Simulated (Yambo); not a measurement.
System: antifluorite-type K2Se, space group Fm-3m, 3 atoms in the primitive cell; cubic a = 7.676 Å. Starting point: PBEsol, PseudoDojo 0.4 SR PBEsol stringent, no spin polarisation, no spin-orbit coupling, 4×4×4 k mesh, 1415 eV cutoff, fixed occupations (Yambo 5.3.0). Many-body step: HF with cutoff of exchange and Vxc 104 Ry.

In PBEsol the smallest gap over these k points is 2.08 eV, with direct gaps of 2.22 eV at Γ and 3.33 eV at X.

**What does HF give?**

Over the k points that were corrected, the smallest gap goes from 2.08 eV in PBEsol (X to Γ) to 8.68 eV in HF (X to Γ), a change of +6.60 eV (+317 %). Counted from the valence top, the lowest empty level moves by +6.60 eV at Γ and +6.95 eV at X: a spread of 0.35 eV on a mean of 6.77 eV, so one scissor shift describes this level well. Only two empty levels a point were corrected, so a higher one could drop under them. The top filled level also moves against the valence top, by +0.09 eV at Γ.

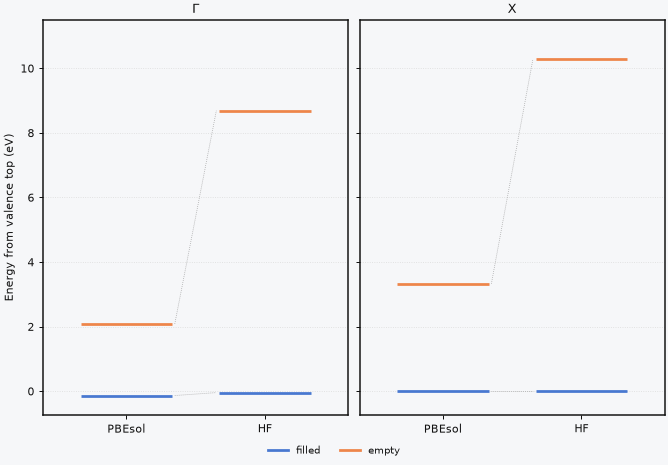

Levels at Γ and X in PBEsol and in HF, each set counted from its own valence top. Only the states that were corrected are drawn, so degenerate partners can be missing.

| k point | PBEsol direct gap (eV) | HF direct gap (eV) |
| --- | --- | --- |
| Γ | 2.22 | 8.73 |
| X | 3.33 | 10.29 |

Hartree-Fock has no screening and overstates gaps by far. Spin-orbit coupling is left out, which matters for Se. The k mesh is thin for exact exchange.

Run time: the Yambo run behind this (3 atoms in its input) took 35 s of wall time on one thread of AMD EPYC 7571. The host was shared, so the time is rough. The ground-state run before it isn't counted.
